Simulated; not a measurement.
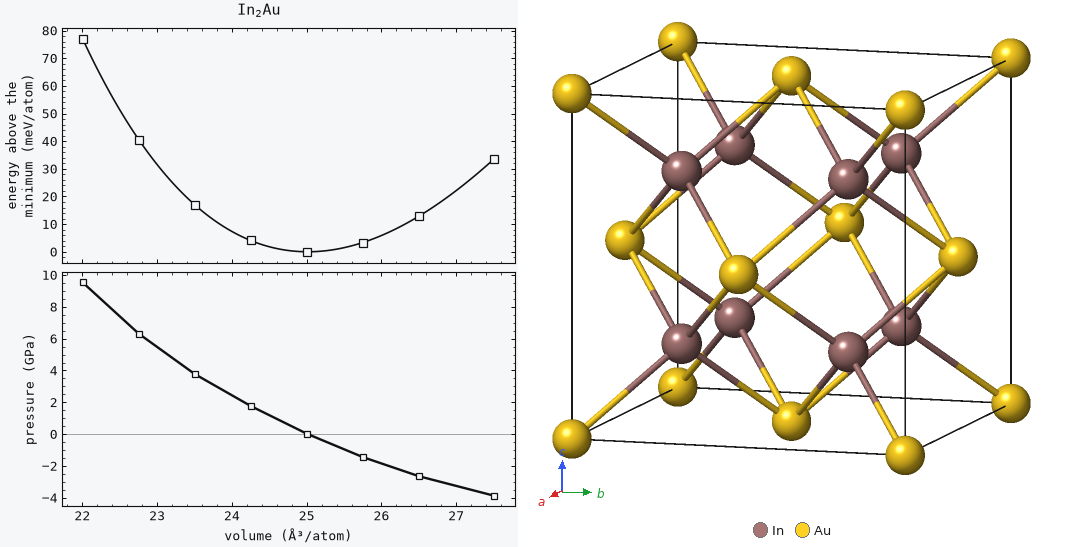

How it was computed, with an electronic-structure code: third-order Birch-Murnaghan fit to density functional energies at scaled volumes of the given relaxed cell, shape and atoms relaxed at each volume (as far as symmetry leaves them free); energies count from the fitted minimum; plane waves with PAW datasets, Γ-centred k mesh. Level: PBE, no spin polarisation.

- wave cutoff: 420 eV
- k mesh: 12×12×12
- occupations: Gaussian
- smearing width: 0.1 eV

Cell as given: a = 4.734 Å, b = 4.734 Å, c = 4.734 Å, α = 60.00°, β = 60.00°, γ = 60.00°; 3 atoms.

Figure. Energy above the minimum and pressure against volume for In₂Au, space group Fm-3m (No. 225). The conventional cell is drawn beside the plot.

A third-order Birch–Murnaghan fit gives V0 = 25.01 Å³/atom, B0 = 52.5 GPa and B′ = 5.1. The energy above the minimum is 77.0 meV/atom at volume 22.004 Å³/atom and 33.6 meV/atom at 27.505 Å³/atom; the lowest computed point is at volume 25.004 Å³/atom (−0.1 meV/atom), and no other minimum shows. The pressure falls from 9.53 GPa at volume 22.004 Å³/atom to −3.87 GPa at 27.505 Å³/atom, and changes sign near 25.0 Å³/atom. The solid is metallic at every point.

Input of one of the runs behind the figure:
```
crystal:
  lattice:
    - [0.0, 3.3135375489, 3.3135375489]
    - [3.3135375489, 0.0, 3.3135375489]
    - [3.3135375489, 3.3135375489, 0.0]
  atoms:
    - { symbol: In, position: [0.25, 0.25, 0.25] }
    - { symbol: In, position: [0.75, 0.75, 0.75] }
    - { symbol: Au, position: [0.0, 0.0, 0.0] }
basis:
  ecutwfc: 420
kpoints:
  mp_grid: { grid: [12, 12, 12] }
hamiltonian:
  xc: pbe
scf:
  occupations: { method: gaussian, width: 0.1 }
output:
  forces: true
  stress: true
  eigenvalues: true
```

Wall-clock times with 3 atoms in the input, where recorded: PBE single point (7 runs), 3.2 to 4.2 s each on one thread (processor not recorded); PBE cell relaxation, 9 s on 2 threads of Arm Neoverse V2. Launch command of the longest: `dft run input.yaml --threads 2 --pin off --max-ram 5120MiB --backend cpu --events-out ev --progress --plain --runs-dir out`. This isn't a like-for-like benchmark. Some hosts were shared, and the program was a development build.
